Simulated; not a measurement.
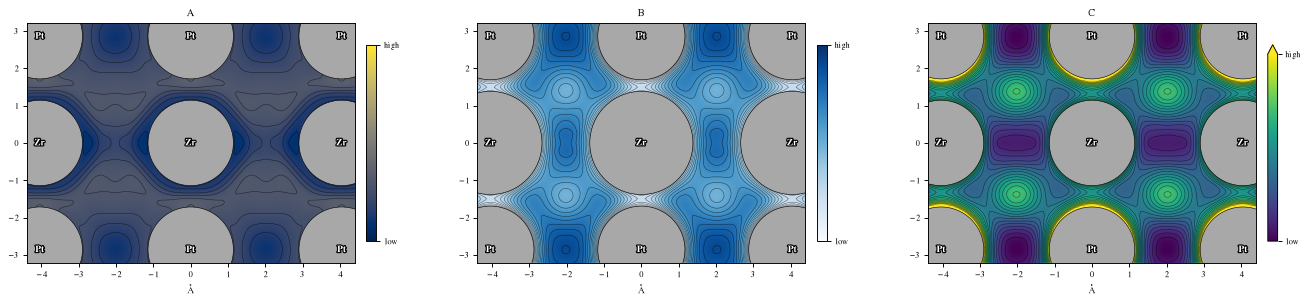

ZrPt3: 3 fields on the (101) plane of the conventional cell, with unlabelled colour scales. Grey discs cover the atomic cores.

Space group Pm-3m; computed pressure about −13 GPa in this cell.

Computed with DFT LDA, scalar-relativistic, plane waves, PAW.

### The panels show electron localisation function, electrostatic potential energy of an electron and valence pseudo-density in some order. Assign them.

Panel A: electron localisation function. Panel B: electrostatic potential energy of an electron (low next to the atoms, rising into the space between them). Panel C: valence pseudo-density. From the grid: Zr–Pt (2.86 Å): ρ at the midpoint is about 0.29 e/Å³; the ELF is about 0.25 at the midpoint; no localised pair shows between them.

The LDA single point behind this (4 atoms in its input) took 54 s of wall time on one thread (processor not recorded). The program was a development build.
